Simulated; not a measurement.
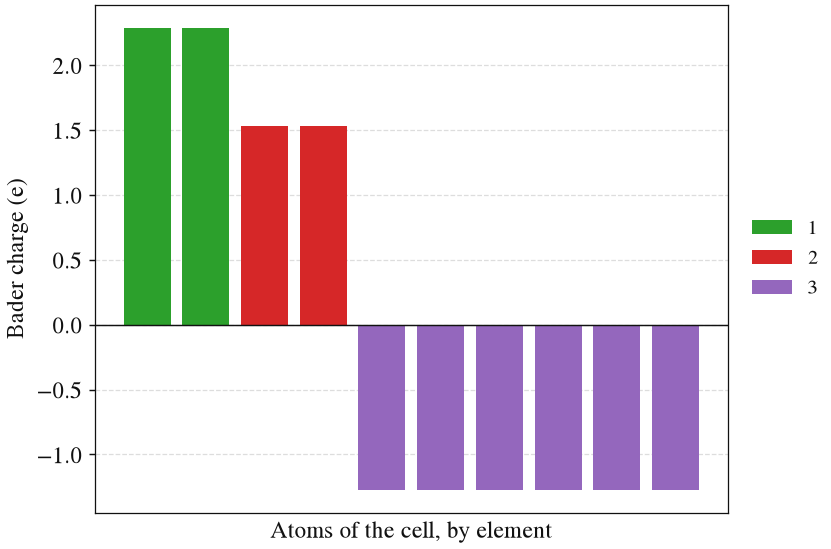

Bader charges of the atoms (positive: electrons lost).

System: BaTiO₃, space group Pm-3m, 10 atoms in the cell; a = 5.67 Å, b = 4.01 Å, c = 5.67 Å, α = 90.00°, β = 90.00°, γ = 90.00°.

DFT with PBE, PAW plane waves, Ueff = 3.71 eV on Ti d, no spin polarisation, 5×6×5 k mesh, 420 eV cutoff.

Question: Which number is which element?

Answer: 1 is Ti; 2 is Ba; 3 is O. The Bader charges are Ti +2.29 e, Ba +1.53 e and O −1.27 e.

Timing: the run behind this (10 atoms in its input) took 77 s of wall time on one thread (processor not recorded). The program was a development build.
